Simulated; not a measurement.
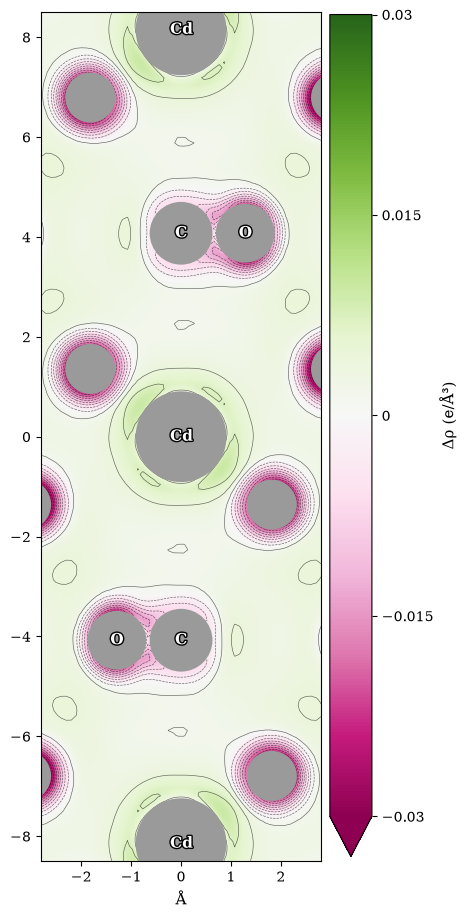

CdCO3: difference of two self-consistent densities at the same geometry, ρ(LDA) − ρ(PBE), on the (010) plane of the conventional cell. Grey discs cover the cores, where the PAW densities can't be compared. Cores are masked to 0.9 Å (Cd), 0.6 Å (C) and 0.6 Å (O).

Space group R-3c.

Both runs: unnamed code, scalar-relativistic, plane waves and PAW, same cutoff, k-points and PAW files (made with PBE).

```
Cd C O
1.0
     4.92040    0.00000    0.00000
    -2.46020    4.26119    0.00000
     0.00000    0.00000   16.29800
Cd C O
6 6 18
Direct
  0.66667 0.33333 0.83333
  0.00000 0.00000 0.50000
  0.33333 0.66667 0.16667
  0.66667 0.33333 0.33333
  0.33333 0.66667 0.66667
  0.00000 0.00000 0.00000
  0.00000 0.00000 0.75000
  0.66667 0.33333 0.08333
  0.33333 0.66667 0.41667
  0.66667 0.33333 0.58333
  0.33333 0.66667 0.91667
  0.00000 0.00000 0.25000
  0.26140 0.00000 0.75000
  0.92807 0.33333 0.08333
  0.59473 0.66667 0.41667
  0.00000 0.26140 0.75000
  0.66667 0.59473 0.08333
  0.33333 0.92807 0.41667
  0.73860 0.73860 0.75000
  0.40527 0.07193 0.08333
  0.07193 0.40527 0.41667
  0.73860 0.00000 0.25000
  0.40527 0.33333 0.58333
  0.07193 0.66667 0.91667
  0.66667 0.07193 0.58333
  0.33333 0.40527 0.91667
  0.00000 0.73860 0.25000
  0.92807 0.59473 0.58333
  0.59473 0.92807 0.91667
  0.26140 0.26140 0.25000
```

### How does the change of level move the electrons?

Against PBE, and outside the masked cores, the largest gain, 0.010 e/Å³, lies 1.1 Å from a cadmium nucleus and 1.2 Å from an oxygen one, and the largest loss lies at the edge of the masked core of O.
- Bader charges are Cd +1.38, C +2.23 and O −1.20 e with PBE and Cd +1.34, C +2.19 and O −1.18 e with LDA.
- At this volume the pressure is 6 GPa with PBE and −4 GPa with LDA.
- The gap on the mesh is 2.95 eV with PBE and 2.75 eV with LDA.

Timing: of two timed runs behind this (inputs of 10 atoms), the shorter took 39 s of wall time and the longer 40 s, on 2 threads of Arm Neoverse V2. Launch command: `dft run input.yaml --threads 2 --pin off --max-ram 4096MiB --backend cpu --events-out ev --progress --plain --runs-dir out`. The hosts were shared with other jobs. The program was a development build.
